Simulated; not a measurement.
# Mg8BO8 (cell with a defect): what the fields show

The calculation's input:

```
crystal:
  lattice:
    - [0.0, 4.081, 4.081]
    - [4.081, 0.0, 4.081]
    - [4.081, 4.081, 0.0]
  atoms:
    - { symbol: Mg, position: [0.0, 0.0, 0.0] }
    - { symbol: O, position: [0.25, 0.25, 0.25] }
    - { symbol: Mg, position: [0.0, 0.0, 0.5] }
    - { symbol: O, position: [0.25, 0.25, 0.75] }
    - { symbol: Mg, position: [0.0, 0.5, 0.0] }
    - { symbol: O, position: [0.25, 0.75, 0.25] }
    - { symbol: Mg, position: [0.0, 0.5, 0.5] }
    - { symbol: O, position: [0.25, 0.75, 0.75] }
    - { symbol: Mg, position: [0.5, 0.0, 0.0] }
    - { symbol: O, position: [0.75, 0.25, 0.25] }
    - { symbol: Mg, position: [0.5, 0.0, 0.5] }
    - { symbol: O, position: [0.75, 0.25, 0.75] }
    - { symbol: Mg, position: [0.5, 0.5, 0.0] }
    - { symbol: O, position: [0.75, 0.75, 0.25] }
    - { symbol: Mg, position: [0.5, 0.5, 0.5] }
    - { symbol: O, position: [0.75, 0.75, 0.75] }
    - { symbol: B, position: [0.87756375, -0.13468751, 0.86646601], spin: 1.0 }
magnetization:
  spin_polarized: true
basis:
  ecutwfc: 420.0
kpoints:
  mp_grid: { grid: [2, 2, 2] }
hamiltonian:
  xc: pbe
  pseudopotentials: { kind: paw, paw: { folder: soft_1 } }
scf:
  occupations: { method: gaussian, width: 0.02 }
  lower_state_search: "off"
relax:
  f_tol: 0.03
  max_steps: 60
  adjacent_minimum: "off"
output:
  write_density: true
  write_potential: true
  elf: true
  volumetric_format: npy
```

Run with:

```sh
dft run input.yaml --threads 2 --pin off --max-ram 5120MiB --backend cpu --events-out ev --progress --plain --runs-dir out
```

The fields are those of the run's last geometry, not of the input's.

The SCF solution may not be the lowest one; PAW files of the earlier set (soft_1); spin-polarised.

Method: DFT PBE, scalar-relativistic, plane waves, PAW.

In a PAW calculation such maps are meaningful between the atoms, not at the nuclei.

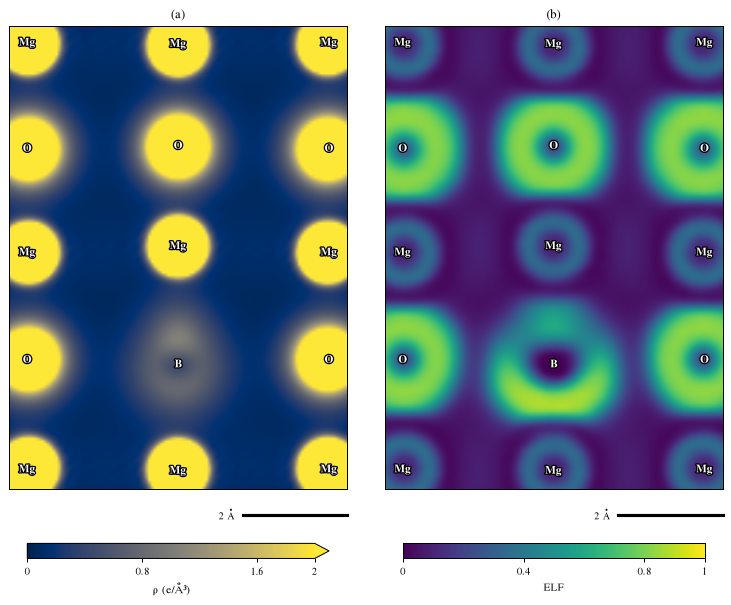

Figure 1. (a) valence pseudo-density; (b) ELF on the (011̄) plane of the calculation cell.

Q: Describe what can be read from this map.

A:
- The plane passes through Mg, O and B nuclei.
- Atoms just off the plane (O, 0.9 Å away) can leave unmarked features too.
- Mg–B (2.04 Å): the density is about 0.41 e/Å³ at the midpoint; the ELF peaks at about 0.90 in the valence shell of B, 0.8 Å from its nucleus, and is about 0.55 at the midpoint.
- Mg–O (1.95 Å): ρ is about 0.46 e/Å³ halfway; the ELF peaks at about 0.85 in the valence shell of O, 0.6 Å from its nucleus, and is about 0.35 at the midpoint; an ionic contact with no shared pair.
- Mg–O (1.99 Å): ρ is about 0.43 e/Å³ halfway; the ELF peaks at about 0.80 in the valence shell of O, 0.6 Å from its nucleus, and is about 0.35 at the midpoint (a largely ionic contact).
- Mg–O (2.03 Å): ρ at the midpoint is about 0.4 e/Å³; the ELF peaks at about 0.85 in the valence shell of O, 0.6 Å from its nucleus, and is about 0.35 at the midpoint (a closed-shell, largely ionic contact).
- Mg–O (2.09 Å): the density is about 0.34 e/Å³ at the midpoint; the ELF peaks at about 0.85 in the valence shell of O, 0.6 Å from its nucleus, and is about 0.35 at the midpoint (a largely ionic contact).
- Between the atoms the lowest density in this plane is 0.08 e/Å³.

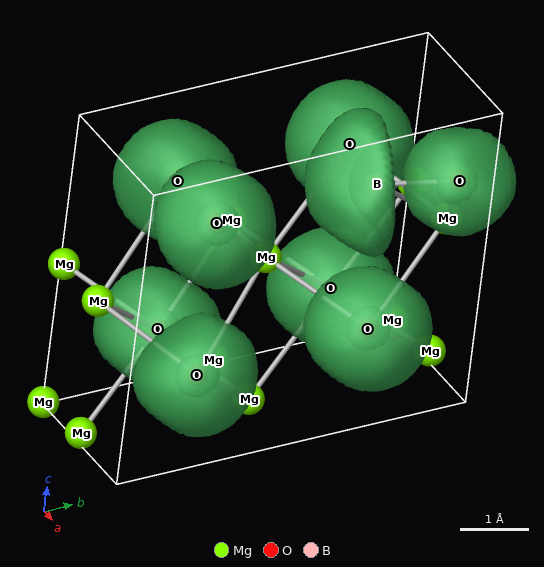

Figure 2. Isosurface of the electron localisation function at 0.65 (green), seen slightly off an axis. Core shells and regions of very low density are left out. Sticks mark near contacts.

Q: Identify the bonds, lone pairs and shells in this picture.

A: At this value the surface marks out one region on O in which the atom's valence shell and bonds are merged, one region wrapped around B (its valence shell) and seven regions wrapped around O (the valence shell of each), counted in one cell of 17 atoms. Any copies at cell faces, edges or corners count once.


B–O (1.25 Å): the ELF peaks at about 0.85 between the atoms. Mg–O (1.81 Å): the ELF peaks at about 0.85 in the valence shell of O, 0.6 Å from its nucleus, and is about 0.35 at the midpoint; a closed-shell, largely ionic contact.

The PBE relaxation behind this (17 atoms in its input) took 3.3 min (wall time) on 2 threads of Arm Neoverse V1, with a peak memory of 0.5 GiB. The host was shared, so the time is rough. The program was a development build.
